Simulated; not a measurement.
**Cr2O3: density, localisation and related maps**

```
CELL_PARAMETERS angstrom
-2.52871 4.37986 0.00000
5.05743 0.00000 0.00000
0.00000 0.00000 -14.08026
ATOMIC_POSITIONS crystal
Cr 0.33333 0.66667 0.66667
Cr 0.66667 0.33333 0.33333
Cr 0.00000 0.00000 0.00000
Cr 0.00000 0.00000 0.68749
Cr 0.33333 0.66667 0.35415
Cr 0.66667 0.33333 0.02082
Cr 0.66667 0.33333 0.83333
Cr 0.00000 0.00000 0.50000
Cr 0.33333 0.66667 0.16667
Cr 0.33333 0.66667 0.97918
Cr 0.66667 0.33333 0.64585
Cr 0.00000 0.00000 0.31251
O 0.65073 0.02472 0.73968
O 0.98406 0.69139 0.40634
O 0.31739 0.35806 0.07301
O 0.95934 0.31739 0.92699
O 0.29267 0.98406 0.59366
O 0.62601 0.65073 0.26032
O 0.35806 0.04066 0.92699
O 0.69139 0.70733 0.59366
O 0.02472 0.37399 0.26032
O 0.97528 0.62601 0.73968
O 0.30861 0.29267 0.40634
O 0.64194 0.95934 0.07301
O 0.37399 0.34927 0.73968
O 0.70733 0.01594 0.40634
O 0.04066 0.68261 0.07301
O 0.68261 0.64194 0.92699
O 0.01594 0.30861 0.59366
O 0.34927 0.97528 0.26032
```

Space group R-3; a cell that goes back to a database of computed crystals (as listed there, or changed since), not necessarily the ambient phase; the SCF solution may not be the lowest one; the program warned that another magnetic order may lie lower; spin-polarised.

The calculation used DFT r2SCAN, plane waves, PAW.

The density is the valence pseudo-density of a PAW calculation; it isn't the true density close to the nuclei.

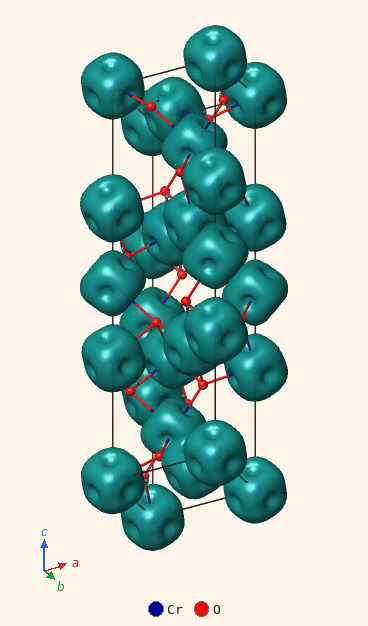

Figure 1. Isosurfaces of the magnetisation density (up minus down) at +0.08 (teal) and −0.08 e/Å³ (pink), seen at an oblique angle. Sticks mark near contacts.

Q: Which atoms carry the moments, and with what signs?

A: The largest spin moments sit on Cr: +2.5 μB (×12) in one cell of 30 atoms: parallel moments (a ferromagnetic arrangement) in this solution. The cell of the calculation (10 atoms) carries 12.0 μB of net spin moment. Only one sign reaches the isovalue.

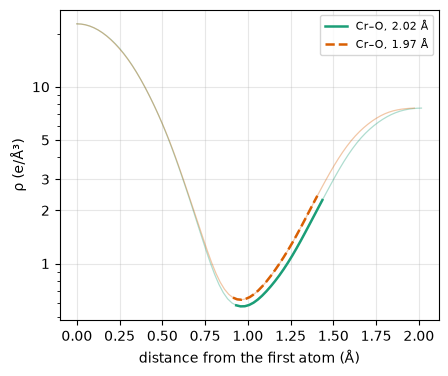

Figure 2. Valence electron density along straight lines between neighbouring atoms. Thin, pale parts lie inside the atomic spheres.

Q: What can be read from the curves?

A: Cr–O (2.02 Å): ρ at the midpoint is about 0.58 e/Å³.
Cr–O (1.97 Å): the density is about 0.63 e/Å³ at the midpoint.

The run behind this (10 atoms in its input) took 54 s on one thread of Intel Xeon 6975P-C (Granite Rapids). The host was shared with other jobs. The program was a development build.
